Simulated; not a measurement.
Consider Co2Ge.

```
Co Ge
1.0
     3.94742    0.00000    0.00000
    -1.97371    3.41856    0.00000
     0.00000    0.00000    4.93151
Co Ge
4 2
Direct
  0.66667 0.33333 0.24088
  0.00000 0.00000 0.50000
  0.00000 0.00000 0.00000
  0.33333 0.66667 0.75912
  0.33333 0.66667 0.25912
  0.66667 0.33333 0.74088
```

Space group P-3m1; a cell that goes back to a database of computed crystals (as listed there, or changed since), not necessarily the ambient phase; computed without spin polarisation.

Computed with DFT PBEsol, scalar-relativistic, plane waves, PAW.

> What will maps of the valence pseudo-density and electron localisation function show?

Co–Ge (2.28 Å): the density is about 0.52 e/Å³ at the midpoint; the ELF is about 0.40 at the midpoint.

> Does the calculation give a band gap?

It is metallic or semimetallic at this level of theory: no gap opens.

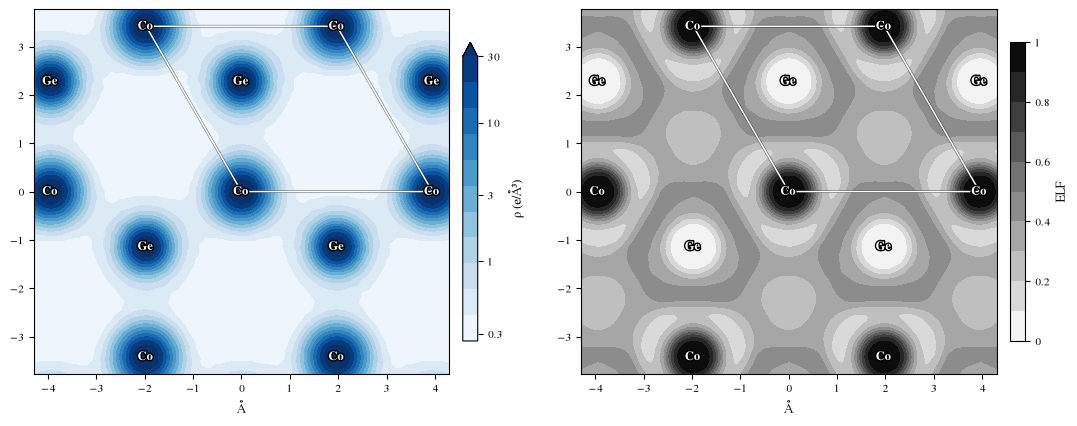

Computed valence pseudo-density and electron localisation function on the (001) plane of the conventional cell, in this order. 

Core electrons are frozen (PAW), and the valence fields are smoothed inside the atomic spheres.

Run time: the PBEsol single point behind this (6 atoms in its input) took 26 s on 2 threads of Arm Neoverse V2, with a peak memory of 0.68 GiB. The command was `dft run input.yaml --threads 2 --pin off --max-ram 5120MiB --backend cpu --events-out ev --progress --plain --runs-dir out`. The host was shared, so the time is rough. The program was a development build.
